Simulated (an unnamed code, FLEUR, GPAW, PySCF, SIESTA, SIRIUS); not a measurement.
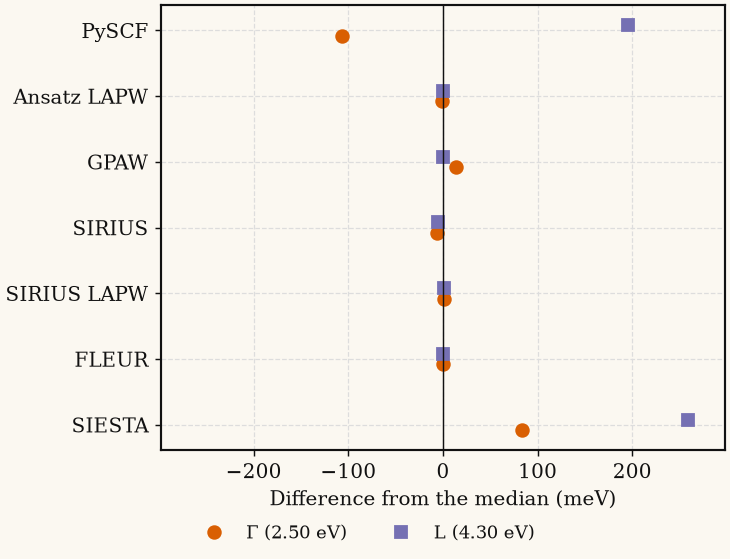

Direct gap at each named k point, for rocksalt MgSe, space group Fm-3m, 2 atoms in the primitive cell; cubic a = 5.451 Å. Seven runs by six programs used PBEsol (no spin polarisation, no spin-orbit coupling) on the same cell and 8×8×8 k mesh. The plot shows each result less the median of the plane-wave and all-electron runs, which the legend gives. The smallest gap over all k points computed is less than these values: 1.77 eV in SIRIUS.

Question: How well do the programs agree?

Answer: The plane-wave and all-electron programs (SIRIUS, FLEUR, unnamed-code LAPW, SIRIUS LAPW and GPAW) agree within 21 meV at these points; their potentials differ as well, also in the shells treated as valence. SIESTA departs by up to +259 meV (at L) and PySCF departs by up to +195 meV (at L).

| program | kind | valence electrons | Γ (eV) | L (eV) |
| --- | --- | --- | --- | --- |
| SIESTA | local basis | 26 | 2.584 | 4.560 |
| FLEUR | all-electron | – | 2.501 | 4.301 |
| SIRIUS LAPW | all-electron | – | 2.502 | 4.302 |
| SIRIUS | plane waves | 26 | 2.495 | 4.296 |
| GPAW | plane waves | 16 | 2.515 | 4.301 |
| unnamed-code LAPW | all-electron | – | 2.500 | 4.301 |
| PySCF | local basis | 16 | 2.394 | 4.496 |

Settings. PseudoDojo 0.4 standard (PBEsol files), Fermi-Dirac smearing of 0.05 eV (SIESTA 5.4.2). all-electron, Fermi-Dirac smearing of 0.05 eV (FLEUR MaX-R8.1 (later development tree)). all-electron FP-LAPW, Fermi-Dirac smearing of 0.05 eV (SIRIUS). PseudoDojo 0.4.1 PBEsol standard (scalar relativistic), 1177 eV cutoff, Fermi-Dirac smearing of 0.05 eV (SIRIUS). PAW data sets generated in the run's folder for this functional, 800 eV cutoff, Fermi-Dirac smearing of 0.05 eV (GPAW 26.7.0). all-electron LAPW, Fermi-Dirac smearing of 0.05 eV (unnamed code). DZVP-MOLOPT-SR/GTH-PBE (potentials made for PBE), 8×8×8 k mesh in the self-consistent step, Fermi-Dirac smearing of 0.05 eV (PySCF).

Spin-orbit coupling is left out, which matters for Se. LDA, GGA and most meta-GGA functionals understate gaps. SIESTA and PySCF: the basis of atomic orbitals isn't converged, which shifts gaps and empty levels. PySCF: the potentials were made for another functional.

Wall times with 2 atoms in the input: PBEsol single point in the unnamed code, 2.4 s on one thread. Each time covers all that its run computed. The hosts were shared with other jobs. The unnamed code was a development build.
